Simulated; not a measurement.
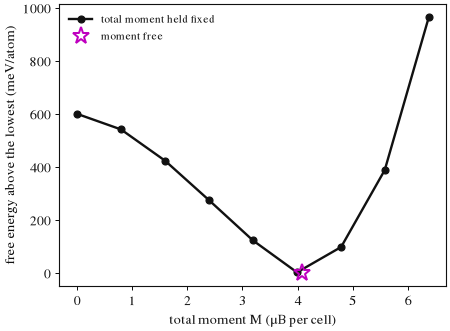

Fixed-spin-moment scan.
The run: MnRh (Pm-3m, 2 atoms in the cell), by the program, DFT, PBE, PAW, plane waves, scalar-relativistic; cutoff 420 eV, 9×9×9 k-mesh, Fermi–Dirac smearing of 0.1 eV, collinear spins.

> What does the curve say about the magnetic state?

Among the held moments the energy is lowest at M = 4 μB. The best free run ends at M = 4.1 μB, at or below every held value. Antiparallel orders weren't tried, and these are the states found from these starts; lower ones may exist.

> How far does the point at M = 0 lie above the minimum?

About 600 meV/atom. That run is non-magnetic, so this is the energy of forming the moments, not the difference to an antiparallel order, which the scan doesn't reach.

Time and hardware: 11 timed runs behind this (inputs of 2 atoms) took 0.92 to 1.9 s of wall time each (median 1.5 s), on 2 threads (processor not recorded). The program was a development build.
